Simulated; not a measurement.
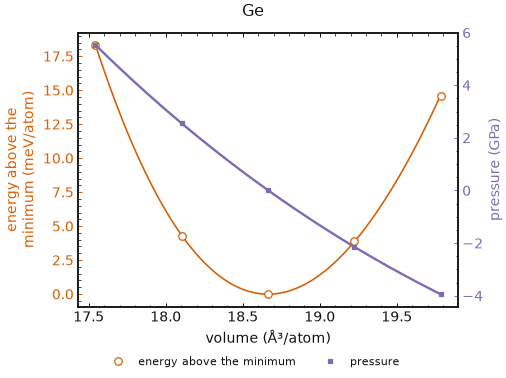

Caption: Energy above the minimum and pressure against volume for Ge, space group I4_1/amd (No. 141).

A third-order Birch–Murnaghan fit gives V0 = 18.66 Å³/atom, B0 = 77.8 GPa and B′ = 4.6. The energy above the minimum is 18.3 meV/atom at volume 17.544 Å³/atom and 14.6 meV/atom at 19.784 Å³/atom; the lowest computed point is at volume 18.664 Å³/atom (0.0 meV/atom). The pressure falls from 5.53 GPa at volume 17.544 Å³/atom to −3.94 GPa at 19.784 Å³/atom, and changes sign near 18.67 Å³/atom. The solid is metallic at every point.

Computed with an electronic-structure code: third-order Birch-Murnaghan fit to density functional energies at scaled volumes of the given relaxed cell, shape and atoms relaxed at each volume (as far as symmetry leaves them free); energies count from the fitted minimum; plane waves with PAW datasets, Γ-centred k mesh. Level: r2SCAN, no spin polarisation.

```json
{"setting": "wave cutoff", "value": "500 eV"}
{"setting": "k mesh", "value": "16×16×16"}
{"setting": "occupations", "value": "Gaussian"}
{"setting": "smearing width", "value": "0.1 eV"}
```

Cell as given: a = 3.903 Å, b = 3.903 Å, c = 3.903 Å, α = 97.49°, β = 97.49°, γ = 137.67°; 2 atoms.

Wall time of the runs with 2 atoms in the input, where recorded: r2SCAN fixed-volume relaxation (4 runs), 61 to 74 s each; r2SCAN cell relaxation, 2.1 min. They ran on one thread of Intel Xeon at 2.7 GHz. Each time covers all that its run computed. The hosts were shared, so the times are rough. The program was a development build.
